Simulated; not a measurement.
System: F on O in SiO₂.

Starting cell:
```
CELL_PARAMETERS angstrom
-2.51310 2.51310 3.68590
2.51310 -2.51310 3.68590
2.51310 2.51310 -3.68590
ATOMIC_POSITIONS crystal
Si 0.00000 0.00000 0.00000
Si 0.75000 0.25000 0.50000
O 0.37500 0.21750 0.34250
O 0.96750 0.62500 0.84250
O 0.78250 0.12500 0.15750
O 0.87500 0.03250 0.65750
```

Calculation: plane-wave DFT with PAW datasets, no spin-orbit coupling: charge states of a defect in a supercell, each relaxed, energies with the Fermi level at the host's valence band top, point-charge and alignment terms added, levels over that top; states with a carrier in a band of the host get no energy and no level, and a charge is named only where none of them lies lower; host gap over the whole zone. Level: PBE.

host atoms in supercell 24; wave cutoff 420 eV; k mesh 2×2×2; k shift (0.5, 0.5, 0.5) (mesh steps); xc grid 2; gaussian smearing 0.02 eV; start displacement 0 Å; electrons started on no chosen atoms; host gap 5.738 eV.

Describe the result: the formation energy of each charge state against the Fermi level.

The stable charge changes at 5.32 eV (+1/0) above the valence band top. Of the charges run, the lowest is +1 at the valence band top, +1 at mid-gap and 0 at the conduction band bottom, 5.74 eV higher. With the Fermi level at mid-gap the formation energy is 1.4 eV against the elements' standard states.

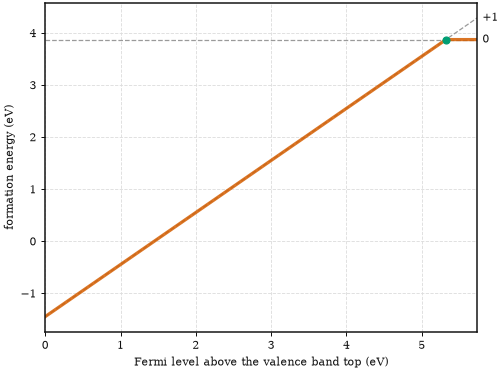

The thick line follows the lowest charge state; the axis spans the host's computed gap.

Limits of the calculation: no random start, atoms held to the supercell's symmetry; potential alignment in doubt; small supercell.

Wall time of the runs with 24 atoms in the input: PBE single point, 1.7 s; PBE relaxation (2 runs), 15 to 48 s each. They ran on 8 threads of Arm Neoverse V1. Launch command: `dft run input.yaml --threads 8 --pin off --max-ram 16384MiB --backend cpu --events-out ev --progress --plain --runs-dir out`. Each time covers all that its run computed. The machines were shared, so the times are rough. The program was a development build.
